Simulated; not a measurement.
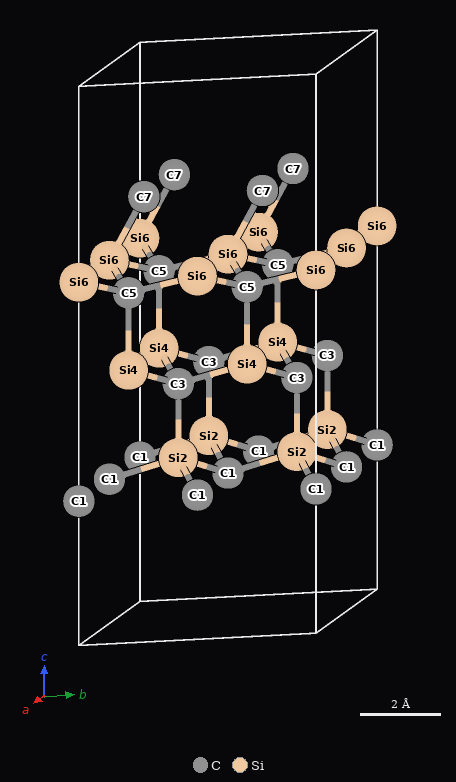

The input geometry (ball-and-stick view of the 2 × 2 repeat of the cell, with the vacuum cut short, seen slightly off an axis; atoms are numbered from 1 in the order of the input). An atom can appear more than once, as a periodic image.

Run report: Si$_{3}$C$_{4}$, geometry relaxation (part 1 of 3)

- system: Si$_{3}$C$_{4}$ (slab, 7 atoms in the cell)
- method: DFT PBEsol, scalar-relativistic, plane waves, PAW, spin-polarised

The structure derives from an entry of the Crystallography Open Database. The input holds or restrains some coordinates. It belongs to a series of runs on one base structure; here: C put at a bridge C-C site. Figures and captions count atoms from 1; the log counts them from 0 in places.

What the program printed
```
Engine: dft, x86_64-unknown-linux-gnu
Pseudopotentials: kind: paw
Pseudopotential: C, paw, valence charge 4, recommended cutoff 420 eV (normal), C.paw
Pseudopotential: Si, paw, valence charge 4, recommended cutoff 420 eV (normal), Si.paw
Functional definition: PBEsol
  exchange = pbesol_x
  correlation = pbesol_c
Crystal: 7 atoms, lattice volume = 202.671 Å³
Basis set: ecut = 420 eV, 3947 PW (Γ), exchange–correlation on 48×48×360 points (8 copies of the dense FFT grid, shifted against one another)
Bands: 22, of which v1, the nominal top of the filled ones, is band 14 counted from 1 (13 counted from 0)
Symmetry: 2 space group operations
k-points: 25 of 81 (time reversal used)
Non-local potential: C, projectors of the file, l = 0: 2, l = 1: 2, l = 2: 1
Non-local potential: Si, projectors of the file, l = 0: 2, l = 1: 2, l = 2: 2
PAW form: soft (Blöchl's): semilocal exchange-correlation on the pseudo side does not see the compensation charge
PAW frozen core: C, regenerated for the run's functional, and the local potential with it (the file was generated under x = pbe(κ = 0.804, μ = 0.2195149727645171), c = pbe(β = 0.06672455060314922))
PAW frozen core: Si, regenerated for the run's functional, and the local potential with it (the file was generated under x = pbe(κ = 0.804, μ = 0.2195149727645171), c = pbe(β = 0.06672455060314922))
PAW one-centre angular grid: C, 110 points (default); XC on 64 Gauss nodes
PAW one-centre angular grid: Si, 110 points (default); XC on 64 Gauss nodes
Initial density: superposition of atomic densities (neutral atoms: chi_scale 0, normalization atom)
Starting moments: Σ|m| = 2 μB on 1 of 7 sites
Initial wavefunctions: pseudopotential atomic-orbital guess
Functional: x = pbesol(κ = 0.804, μ = 0.12345679012345678), c = pbesol(β = 0.046)
SCF iter   1: F=—  HF=-2849.423061 eV  |F-HF|=—  |Δ(HF+E_count)|=         —  Δρ=4.91e-2 (↑4.91e-2 ↓4.32e-2)  dr2=5.95e1  dr2_m=2.54e-1  M=1.411 μB ∫|m|=1.411 μB  β_m=0.30  ethr=3.10e-3  p=0.000 e·Å  D=1.36e-8 V/Å  ΔV_dip=-0.00 eV  dr2_dipole=1.94e1  V_vac-E_F(+/−)=8.27/8.27 eV  ⟨swp⟩=10.3  Hψ=8261  notcnv=0  defer=5
efield: sawtooth ramp at fractional position 0.9714 (placed from the atoms, in the widest stretch of the axis that holds none; the zero of the levels goes with the place), width 0.0400; the density the first Hamiltonian is built on has a dipole p = 0.000 e·Å; the dipole correction subtracts the counter field D = 1.36e-8 V/Å, which shifts the + side's vacuum level by -0.00 eV against the − side's; the planar-averaged density in the ramp window peaks in size at 6.9e-8 e/Å³
preconditioner: auto → LDOS  [metal: Δε(μ)=0.042 eV  Ē_g=11.579 eV  σ=0.050 eV  W_gap=0.43  n_scr=14 (ndim 8)  ℏωp=13.8 eV  f_vac=0.561  D(μ)=1.11/eV (n_scr^D=6)]
spin=Collinear: LDOS preconditioning applied to the charge; magnetization (m = ρ↑ − ρ↓) channel mixes plain (no charge-response kernel on spin).
SCF iter   2: F=—  HF=-2882.962393 eV  |F-HF|=—  |Δ(HF+E_count)|=    3.35e1  Δρ=8.62e-2 (↑6.51e-2 ↓8.62e-2)  dr2=1.11e3  dr2_m=6.96e-1  M=0.170 μB ∫|m|=0.431 μB  β_m=0.30  ethr=3.10e-3  p=0.680 e·Å  D=6.07e-1 V/Å  ΔV_dip=-14.97 eV  dr2_dipole=4.67e2  V_vac-E_F(+/−)=2.01/16.98 eV  ⟨swp⟩=7.7  Hψ=3947  notcnv=0  defer=158  κ⁻¹=1.0e0(r=1)
SCF iter   3: F=—  HF=-2845.970818 eV  |F-HF|=—  |Δ(HF+E_count)|=    3.70e1  Δρ=3.09e-2 (↑2.90e-2 ↓3.09e-2)  dr2=4.18e1  dr2_m=4.23e-2  M=0.949 μB ∫|m|=0.969 μB  β_m=0.30  ethr=3.10e-3  p=0.107 e·Å  D=9.53e-2 V/Å  ΔV_dip=-2.35 eV  dr2_dipole=1.81e1  V_vac-E_F(+/−)=6.60/8.95 eV  ⟨swp⟩=4.7  Hψ=3421  notcnv=0  defer=141  κ⁻¹=1.6e-3(r=2)
SCF iter   4: F=—  HF=-2845.218117 eV  |F-HF|=—  |Δ(HF+E_count)|=   7.53e-1  Δρ=2.73e-2 (↑2.73e-2 ↓2.17e-2)  dr2=3.89e1  dr2_m=8.19e-2  M=0.633 μB ∫|m|=0.642 μB  β_m=0.30  ethr=3.10e-3  p=-0.016 e·Å  D=-1.44e-2 V/Å  ΔV_dip=0.36 eV  dr2_dipole=1.64e1  V_vac-E_F(+/−)=7.88/7.52 eV  ⟨swp⟩=3.9  Hψ=2457  notcnv=0  defer=145  κ⁻¹=5.4e-4(r=3)
SCF iter   5: F=—  HF=-2843.995917 eV  |F-HF|=—  |Δ(HF+E_count)|=    1.22e0  Δρ=7.91e-3 (↑7.91e-3 ↓7.91e-3)  dr2=3.75e0  dr2_m=2.32e-2  M=0.791 μB ∫|m|=0.818 μB  β_m=1.00  ethr=3.10e-3  p=0.009 e·Å  D=8.44e-3 V/Å  ΔV_dip=-0.21 eV  dr2_dipole=1.69e0  V_vac-E_F(+/−)=6.78/6.99 eV  ⟨swp⟩=3.1  Hψ=2474  notcnv=0  defer=141  κ⁻¹=6.1e-5(r=4)
SCF iter   6: F=—  HF=-2844.042404 eV  |F-HF|=—  |Δ(HF+E_count)|=   4.65e-2  Δρ=9.85e-3 (↑9.59e-3 ↓9.85e-3)  dr2=8.56e0  dr2_m=2.36e-2  M=0.418 μB ∫|m|=0.743 μB  β_m=0.30  ethr=3.10e-3  p=-0.035 e·Å  D=-3.12e-2 V/Å  ΔV_dip=0.77 eV  dr2_dipole=4.03e0  V_vac-E_F(+/−)=7.31/6.54 eV  ⟨swp⟩=2.0  Hψ=1412  notcnv=0  defer=127  κ⁻¹=1.0e-5(r=5)
SCF iter   7: F=—  HF=-2843.997222 eV  |F-HF|=—  |Δ(HF+E_count)|=   4.52e-2  Δρ=7.08e-3 (↑7.08e-3 ↓3.97e-3)  dr2=3.02e0  dr2_m=1.55e-2  M=0.429 μB ∫|m|=0.897 μB  β_m=1.00  ethr=3.10e-3  p=-0.006 e·Å  D=-5.77e-3 V/Å  ΔV_dip=0.14 eV  dr2_dipole=1.40e0  V_vac-E_F(+/−)=6.80/6.66 eV  ⟨swp⟩=1.7  Hψ=1207  notcnv=0  defer=120  κ⁻¹=2.4e-6(r=6)
SCF iter   8: F=—  HF=-2844.012355 eV  |F-HF|=—  |Δ(HF+E_count)|=   1.51e-2  Δρ=5.37e-3 (↑4.75e-3 ↓5.37e-3)  dr2=1.91e-2  dr2_m=4.55e-2  M=0.146 μB ∫|m|=1.267 μB  β_m=1.00  ethr=3.10e-3  p=-0.024 e·Å  D=-2.11e-2 V/Å  ΔV_dip=0.52 eV  dr2_dipole=4.25e-3  V_vac-E_F(+/−)=6.99/6.47 eV  ⟨swp⟩=1.1  Hψ=1321  notcnv=0  defer=122  κ⁻¹=6.2e-7(r=7)
SCF iter   9: F=—  HF=-2844.102303 eV  |F-HF|=—  |Δ(HF+E_count)|=   8.99e-2  Δρ=4.67e-3 (↑4.67e-3 ↓3.95e-3)  dr2=8.94e-2  dr2_m=3.25e-2  M=-0.112 μB ∫|m|=1.560 μB  β_m=1.00  ethr=6.82e-5  p=-0.023 e·Å  D=-2.07e-2 V/Å  ΔV_dip=0.51 eV  dr2_dipole=4.07e-2  V_vac-E_F(+/−)=6.97/6.46 eV  ⟨swp⟩=3.5  Hψ=2729  notcnv=0  defer=120  κ⁻¹=2.8e-7(r=8)
SCF iter  10: F=—  HF=-2844.158555 eV  |F-HF|=—  |Δ(HF+E_count)|=   5.63e-2  Δρ=3.25e-3 (↑3.25e-3 ↓2.27e-3)  dr2=4.90e-1  dr2_m=8.63e-3  M=-0.294 μB ∫|m|=1.652 μB  β_m=0.30  ethr=6.82e-5  p=-0.023 e·Å  D=-2.07e-2 V/Å  ΔV_dip=0.51 eV  dr2_dipole=2.36e-1  V_vac-E_F(+/−)=6.95/6.44 eV  ⟨swp⟩=2.5  Hψ=1950  notcnv=0  defer=120  κ⁻¹=4.3e-7(r=8)
SCF iter  11: F=—  HF=-2844.164169 eV  |F-HF|=—  |Δ(HF+E_count)|=   5.61e-3  Δρ=2.51e-3 (↑2.51e-3 ↓2.01e-3)  dr2=3.54e-1  dr2_m=5.34e-3  M=-0.314 μB ∫|m|=1.630 μB  β_m=0.30  ethr=6.82e-5  p=-0.026 e·Å  D=-2.34e-2 V/Å  ΔV_dip=0.58 eV  dr2_dipole=1.73e-1  V_vac-E_F(+/−)=6.97/6.39 eV  ⟨swp⟩=1.0  Hψ=1067  notcnv=0  defer=120  κ⁻¹=6.7e-7(r=8)
SCF iter  12: F=—  HF=-2844.161268 eV  |F-HF|=—  |Δ(HF+E_count)|=   2.90e-3  Δρ=1.56e-3 (↑1.56e-3 ↓1.47e-3)  dr2=1.37e-1  dr2_m=2.88e-3  M=-0.311 μB ∫|m|=1.596 μB  β_m=0.30  ethr=6.82e-5  p=-0.035 e·Å  D=-3.14e-2 V/Å  ΔV_dip=0.77 eV  dr2_dipole=6.77e-2  V_vac-E_F(+/−)=7.00/6.23 eV  ⟨swp⟩=1.8  Hψ=1164  notcnv=0  defer=119  κ⁻¹=7.1e-7(r=8)
SCF iter  13: F=—  HF=-2844.158688 eV  |F-HF|=—  |Δ(HF+E_count)|=   2.58e-3  Δρ=1.03e-3 (↑8.43e-4 ↓1.03e-3)  dr2=2.81e-2  dr2_m=1.35e-3  M=-0.299 μB ∫|m|=1.574 μB  β_m=0.30  ethr=6.82e-5  p=-0.047 e·Å  D=-4.17e-2 V/Å  ΔV_dip=1.03 eV  dr2_dipole=1.38e-2  V_vac-E_F(+/−)=7.06/6.03 eV  ⟨swp⟩=2.3  Hψ=1293  notcnv=0  defer=119  κ⁻¹=1.2e-6(r=8)
SCF iter  14: F=—  HF=-2844.160299 eV  |F-HF|=—  |Δ(HF+E_count)|=   1.61e-3  Δρ=1.01e-3 (↑7.93e-4 ↓1.01e-3)  dr2=3.63e-2  dr2_m=1.20e-3  M=-0.321 μB ∫|m|=1.569 μB  β_m=0.30  ethr=6.82e-5  p=-0.046 e·Å  D=-4.11e-2 V/Å  ΔV_dip=1.01 eV  dr2_dipole=1.83e-2  V_vac-E_F(+/−)=7.06/6.05 eV  ⟨swp⟩=1.1  Hψ=1287  notcnv=0  defer=118  κ⁻¹=3.5e-7(r=8)
SCF iter  15: F=—  HF=-2844.159892 eV  |F-HF|=—  |Δ(HF+E_count)|=   4.07e-4  Δρ=6.70e-4 (↑4.56e-4 ↓6.70e-4)  dr2=5.43e-3  dr2_m=5.44e-4  M=-0.307 μB ∫|m|=1.557 μB  β_m=1.20  ethr=6.82e-5  p=-0.052 e·Å  D=-4.67e-2 V/Å  ΔV_dip=1.15 eV  dr2_dipole=2.58e-3  V_vac-E_F(+/−)=7.10/5.95 eV  ⟨swp⟩=1.2  Hψ=997  notcnv=0  defer=119
Mixer restart at iter 15: flushing history
spin-set hold released at iteration 15 (site moments' squared step at or under half its running peak, from the soft ceiling on): the magnetisation degrees of freedom join the quasi-Newton model from the next iteration; the mixer history was flushed
SCF iter  16: F=—  HF=-2844.160848 eV  |F-HF|=—  |Δ(HF+E_count)|=   9.55e-4  Δρ=4.44e-4 (↑2.91e-4 ↓4.44e-4)  dr2=1.15e-2  dr2_m=1.55e-4  M=-0.339 μB ∫|m|=1.548 μB  β_m=0.48  ethr=1.94e-5  p=-0.053 e·Å  D=-4.70e-2 V/Å  ΔV_dip=1.16 eV  dr2_dipole=5.75e-3  V_vac-E_F(+/−)=7.10/5.94 eV  ⟨swp⟩=1.9  Hψ=1391  notcnv=0  defer=118
density mixer auto → msr1: a metal under ldos (density of states about μ 0.95 of a free-electron gas's, 14 screened modes)
SCF iter  17: F=—  HF=-2844.160642 eV  |F-HF|=—  |Δ(HF+E_count)|=   2.06e-4  Δρ=4.53e-4 (↑3.07e-4 ↓4.53e-4)  dr2=4.28e-3  dr2_m=2.39e-4  M=-0.323 μB ∫|m|=1.549 μB  β_m=0.74  ethr=1.94e-5  p=-0.053 e·Å  D=-4.75e-2 V/Å  ΔV_dip=1.17 eV  dr2_dipole=2.15e-3  V_vac-E_F(+/−)=7.11/5.93 eV  ⟨swp⟩=1.1  Hψ=985  notcnv=0  defer=118
SCF iter  18: F=—  HF=-2844.160936 eV  |F-HF|=—  |Δ(HF+E_count)|=   2.94e-4  Δρ=1.23e-4 (↑7.59e-5 ↓1.23e-4)  dr2=1.29e-4  dr2_m=1.35e-5  M=-0.334 μB ∫|m|=1.532 μB  β_m=0.84  ethr=1.53e-5  p=-0.056 e·Å  D=-5.01e-2 V/Å  ΔV_dip=1.24 eV  dr2_dipole=5.47e-5  V_vac-E_F(+/−)=7.13/5.90 eV  ⟨swp⟩=1.6  Hψ=1189  notcnv=0  defer=118
SCF iter  19: F=—  HF=-2844.160964 eV  |F-HF|=—  |Δ(HF+E_count)|=   2.83e-5  Δρ=5.41e-5 (↑5.23e-5 ↓5.41e-5)  dr2=1.58e-5  dr2_m=3.81e-6  M=-0.333 μB ∫|m|=1.529 μB  β_m=0.83  ethr=8.04e-8  p=-0.057 e·Å  D=-5.05e-2 V/Å  ΔV_dip=1.25 eV  dr2_dipole=9.18e-8  V_vac-E_F(+/−)=7.14/5.89 eV  ⟨swp⟩=23.8  Hψ=14460  notcnv=0
SCF iter  20: F=—  HF=-2844.160971 eV  |F-HF|=—  |Δ(HF+E_count)|=   7.38e-6  Δρ=3.05e-5 (↑2.15e-5 ↓3.05e-5)  dr2=6.15e-6  dr2_m=1.09e-6  M=-0.336 μB ∫|m|=1.527 μB  β_m=0.91  ethr=5.65e-8  p=-0.057 e·Å  D=-5.07e-2 V/Å  ΔV_dip=1.25 eV  dr2_dipole=1.76e-6  V_vac-E_F(+/−)=7.14/5.89 eV  ⟨swp⟩=16.5  Hψ=10863  notcnv=0
SCF iter  21: F=-2844.160975 eV  HF=-2844.160975 eV  |F-HF|=2.22e-7  |Δ(HF+E_count)|=   3.36e-6  Δρ=1.30e-5 (↑9.12e-6 ↓1.30e-5)  dr2=4.35e-7  dr2_m=1.79e-7  M=-0.339 μB ∫|m|=1.524 μB  ethr=2.20e-8  p=-0.057 e·Å  D=-5.08e-2 V/Å  ΔV_dip=1.25 eV  dr2_dipole=6.80e-8  V_vac-E_F(+/−)=7.14/5.89 eV  ⟨swp⟩=16.0  Hψ=10630  notcnv=0
SCF 1 converged in 21 iterations: F = -2844.160975 eV  dr2 = 4.35e-7
  greatest PAW one-centre occupation: 0.753 electrons in one spin orbital (limit 2), on the C atom at site 6 (counted from 0), in its partial waves of l = 0
relax step   1: F+E_penalty+E_count = -2844.16097484 eV  Δ(F+E_penalty+E_count) = +0.000e0 eV  max|allowed force component| = 2.369e0 eV/Å  Δτ_max = 0.0000 Å  (21 SCF iters, dr2 threshold 2.25e-5 eV, accepted)
Initial density: handed on by an earlier stage of this run
Starting moments: Σ|m| = 2 μB on 1 of 7 sites; this step starts from the density that it was given
Initial wavefunctions: those handed on with the density
iter 1 solved again at ethr=3.73e-4 eV; its pass at ethr=3.10e-3 eV (dr2=1.05e-1 eV) is discarded
```

Run time: the PBEsol relaxation behind this (7 atoms in its input) took 5.4 min (wall time) on one thread of Intel Xeon 6975P-C (Granite Rapids), with a peak memory of 0.59 GiB. Launch command: `dft run input.yaml --threads 1 --pin off --max-ram 2560MiB --backend cpu --events-out ev --progress --plain --runs-dir out`. The host was shared with other jobs. The program was a development build.
